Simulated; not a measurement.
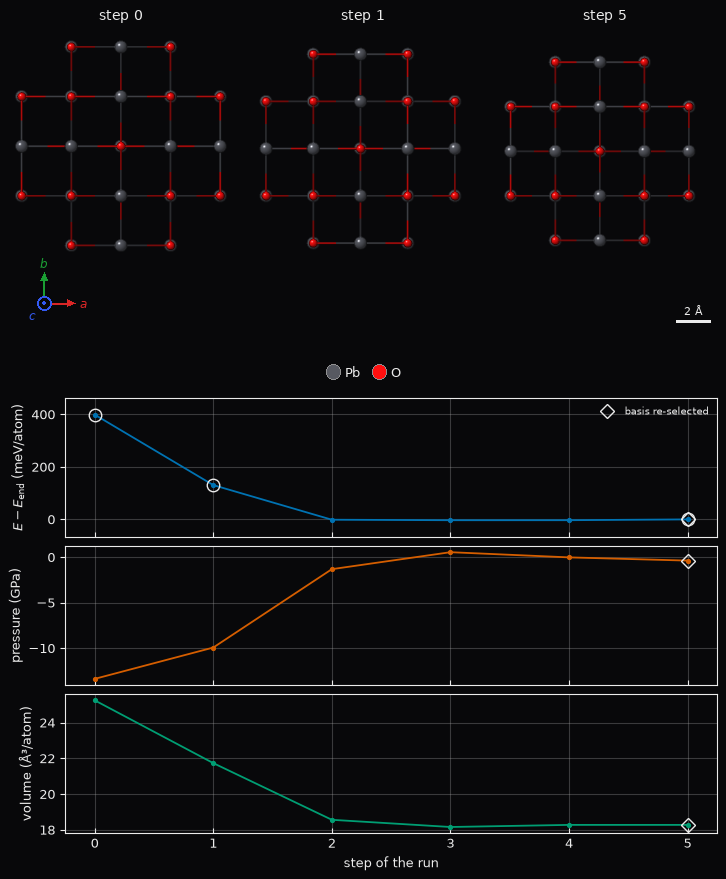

Frames of a relaxation of a crystal of PbO (a generated structure, set up in Fm-3m) (coarse preliminary run), marked on the history of the run. The picture is a ball-and-stick view of the conventional cell (4 times the calculation's cell), seen along the c axis. Lengths and directions refer to the drawn axes.

Case: F → O, Tl → Pb on all its sites, cell and atoms relaxed.

Theory: DFT PBE, scalar-relativistic, plane waves, PAW.

Input file:
```yaml
crystal:
  lattice:
    - [0.0, 2.933857759, 2.933857759]
    - [2.933857759, 0.0, 2.933857759]
    - [2.933857759, 2.933857759, 0.0]
  atoms:
    - { symbol: Pb, position: [0.0, 0.0, 0.0] }
    - { symbol: O, position: [0.5, 0.5, 0.5] }
basis:
  ecutwfc: 420
kpoints:
  mp_grid: { grid: [6, 6, 6] }
hamiltonian:
  xc: pbe
scf:
  occupations: { method: gaussian, width: 0.1 }
output:
  forces: true
  stress: true
  eigenvalues: true
relax:
  adjacent_minimum: "off"
  f_tol: 0.05
  max_steps: 60
  cell: { stress_tol: 0.5 }
```

Command:
```bash
dft run input.yaml --threads 1 --pin off --max-ram 1331MiB --backend cpu --events-out ev --progress --plain --runs-dir out
```

**Describe the path.**

The atoms keep their places relative to the cell (all moves are under 0.005 Å). The volume changes by −27.6 %, with a = b = c 5.868 → 5.268 Å (−10.2 %). Among the contacts that change: Pb1–O2 2.934 → 2.634 Å. The space group stays Fm-3m (No. 225). Over 4 accepted moves (5 points after the start) the energy falls by 399 meV per atom. All forces vanish by symmetry, so only the cell relaxes. The pressure goes from −13.36 to −0.37 GPa. The SCF was repeated once at an unchanged geometry on a basis and grid sized afresh for the cell, which shifted the energy by 3.1 meV per atom at most. Energy changes below include the shifts from bases selected anew. From step 0 to 1: volume −13.9 %, energy −268 meV per atom. From step 1 to 5: volume −15.9 %, energy −131 meV per atom.

```
step  E − E(0), meV/atom  pressure, GPa  volume, Å³/atom                      note
   0                0.00         -13.36           25.253                          
   1             -268.49          -9.92           21.737                          
   2             -400.50          -1.31           18.563                          
   3             -402.39           0.55           18.160                          
   4             -402.33          -0.02           18.278                          
   5             -399.24          -0.37           18.278  same geometry, new basis
```

Cost: the PBE cell relaxation behind this (2 atoms in its input) took 4.7 s of wall time on one thread (processor not recorded). The program was a development build.
